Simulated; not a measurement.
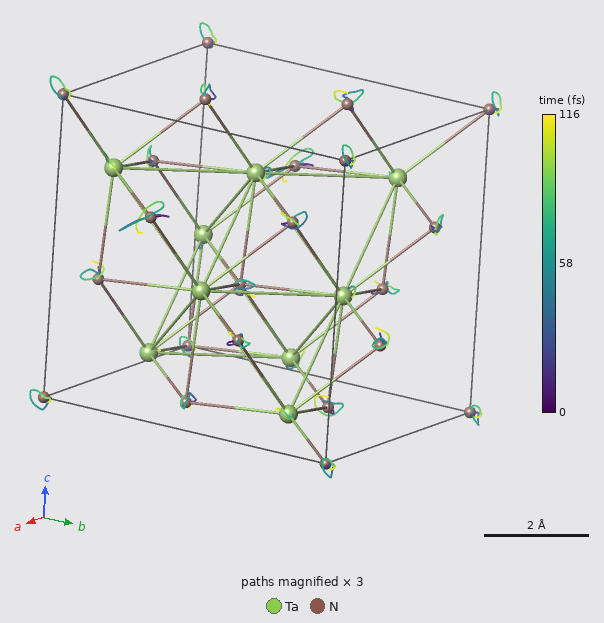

First-principles dynamics of an 18-atom cell of TaN (set up in P-6m2), 116 fs long. Lines trace each atom's path, coloured by time; spheres stand at the starting positions. The excursions are magnified 3 times. Seen from a free direction in the simulation cell.

Level of theory: DFT PBE, scalar-relativistic, plane waves, PAW. Run with plane-wave cutoff 420 eV; k-point mesh 2 × 2 × 2; Fermi-Dirac smearing 0.05 eV; volume 1.01 times that of the reference cell; Langevin thermostat and barostat (NPT); set temperature 450 K; time step 2 fs; friction 0.02 per fs; target pressure 0 GPa.

What do the traces tell about the motion?

Answer. Root-mean-square distances from the starting positions over the second half, with the common drift of all atoms taken out: N 0.08 Å, Ta 0.06 Å. The run lasts only 116 fs, too short to tell vibration from diffusion.

The run took 3.5 min on 4 threads of Arm Neoverse N1, on a shared host, peak memory 0.7 GiB.
